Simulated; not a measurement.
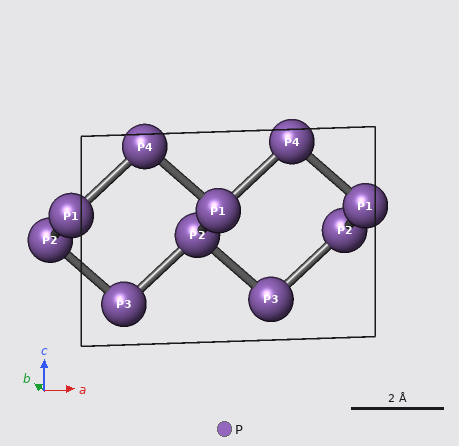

Reference structure: crystalline P (set up in Pmna). Style: ball-and-stick. Shown: the 2 × 1 repeat of the cell, outlined in the plane, without the vacuum, slightly off an axis.

These are results of DFT r2SCAN, scalar-relativistic, plane waves, PAW, not measurements. Set-up: plane-wave cutoff 500 eV; occupations gaussian; no spin polarisation. The k-mesh is chosen for each cell (8×1×6, 10×1×8). Smearing widths differ between the runs.

The variant: Every phosphorus atom is replaced by silicon, which gives Si. Cell and atoms are relaxed again (to zero pressure within 0.1 GPa, forces under 0.01 eV/Å).

Input file:
```yaml
crystal:
  lattice:
    - [3.8474448226, 0.0, 0.0]
    - [0.0, 35.6358910792, 0.0]
    - [0.0, 0.0, 4.7060339161]
  atoms:
    - { symbol: Si, position: [0.0, 0.9712650128, 0.6097168244] }
    - { symbol: Si, position: [0.0, 0.0287349872, 0.3902831756] }
    - { symbol: Si, position: [0.5, 0.0287349872, 0.1097168244] }
    - { symbol: Si, position: [0.5, 0.9712650128, 0.8902831756] }
basis:
  ecutwfc: 500
kpoints:
  mp_grid: { grid: [10, 1, 8] }
hamiltonian:
  xc: r2scan
scf:
  occupations: { method: gaussian, width: 0.01 }
output:
  forces: true
  stress: true
  eigenvalues: true
relax:
  adjacent_minimum: "off"
  f_tol: 0.01
  max_steps: 60
  cell: { stress_tol: 0.1 }
```

Run as
```bash
dft run input.yaml --threads 1 --pin off --max-ram 2560MiB --backend cpu --events-out ev --progress --plain --runs-dir out
```

Q: Predict the response.

A: The volume per atom goes from 132.94 to 152.34 Å³. The gap on the k-mesh: 1.10 eV before, 0.39 eV after. In the plane the drawn cell goes a 6.581 → 7.771 Å (+18.1 %), c 4.636 → 6.708 Å (+44.7 %). The space group (tolerance 0.01 Å) goes from Pmna (No. 53) to Cmmm (No. 65).

The changed structure in the same view:

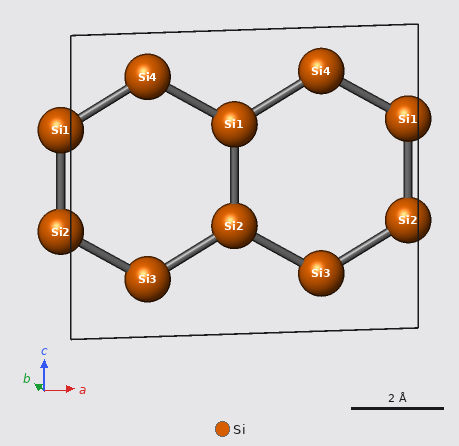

Limits of the set-up: without a dispersion correction the spacing of layers or molecules that only dispersion holds together is unreliable.

Of two of the runs behind this (r2SCAN cell relaxation; inputs of 4 atoms), the shorter took 82 s of wall time and the longer 15 min, on one thread of Intel Xeon 6975P-C (Granite Rapids). The hosts were shared, so the times are rough. The program was a development build.
